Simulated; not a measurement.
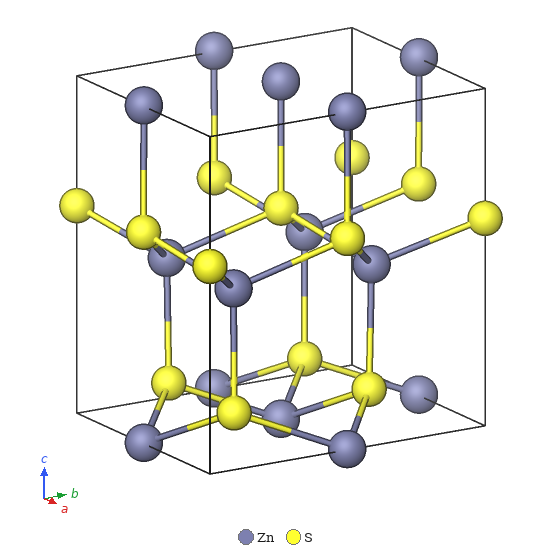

Drawn in the ball-and-stick manner and seen slightly off an axis. Atoms at the boundary of the conventional unit cell (the box) are drawn once for each face, edge or corner they touch.

Contacts drawn as bonds: S–Zn up to 2.95 Å (cut-off distances).

The composition is Zn₇S₈.

### What are the neighbours of Zn?

Four S in a tetrahedral arrangement.

### In how many dimensions do the bonds extend?

The bonds build a three-dimensional framework.

The structure comes from a structure listed in the Materials Project, repeated into a supercell with a point defect put in. The atoms were relaxed in a fixed cell with DFT PBE, scalar-relativistic, plane waves, PAW.

Cost: the PBE relaxation behind this (15 atoms in its input) needed 28 s of wall time on 4 threads of Intel Xeon 6975P-C (Granite Rapids), with a peak memory of 1.1 GiB. The host was shared, so the time is rough. The program was a development build.
